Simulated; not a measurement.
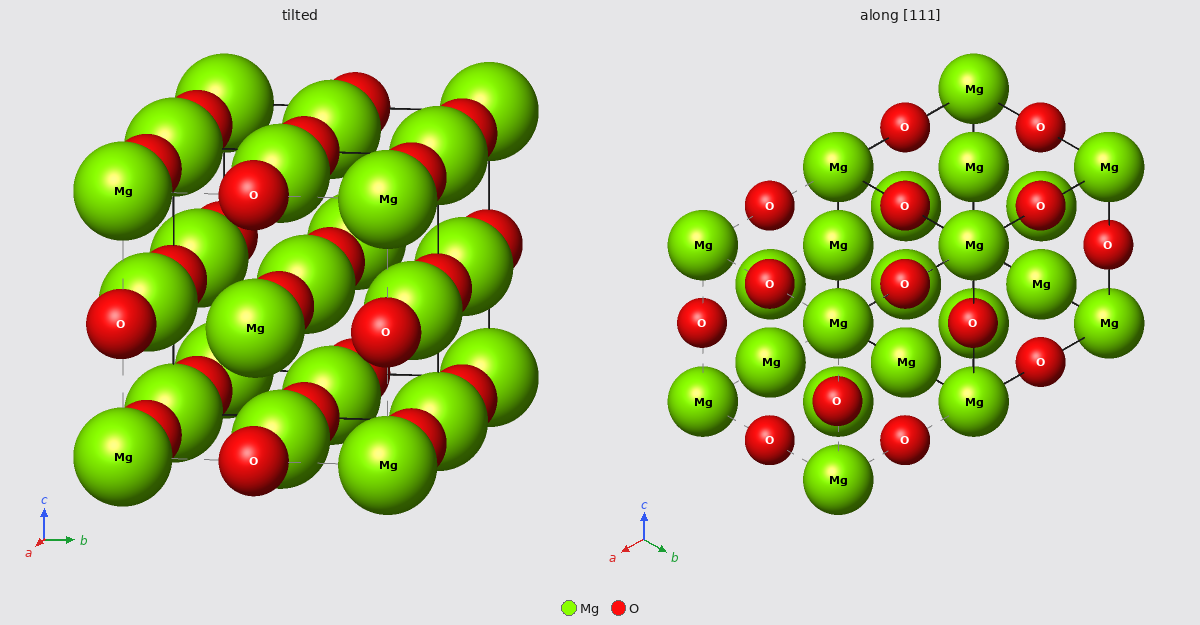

A spheres-only rendering, viewed slightly off an axis and along [111]. Solid lines give the drawn cell (a repeat of the simulation cell), repeated here 2×1×1 times. Cell: a = 4.204 Å, b = 4.204 Å, c = 4.204 Å, α = 90.00°, β = 90.00°, γ = 90.00°.

Composition: MgO. Strictly the space group is I4mm (No. 107, within 0.01 Å). It is a distorted form of a face-centred cubic structure, space group Fm-3m (No. 225) within 0.25 Å: rock salt (NaCl type). Cell content 4 Mg, 4 O; Z = 4. Mg is coordinated by six O in an octahedral arrangement at about 2.1 Å. Around each O lie six Mg in an octahedral arrangement at about 2.1 Å.

Origin of the cell: a measured structure from the Crystallography Open Database. The cell was then strained or its atoms displaced on purpose. It was run through an electronic-structure code as a DFT input.

Time and hardware: the r2SCAN single point behind this (2 atoms in its input) took 5.4 s of wall time on one thread of Arm Neoverse V1, with a peak memory of 0.35 GiB. The host was shared, and the program was a development build.
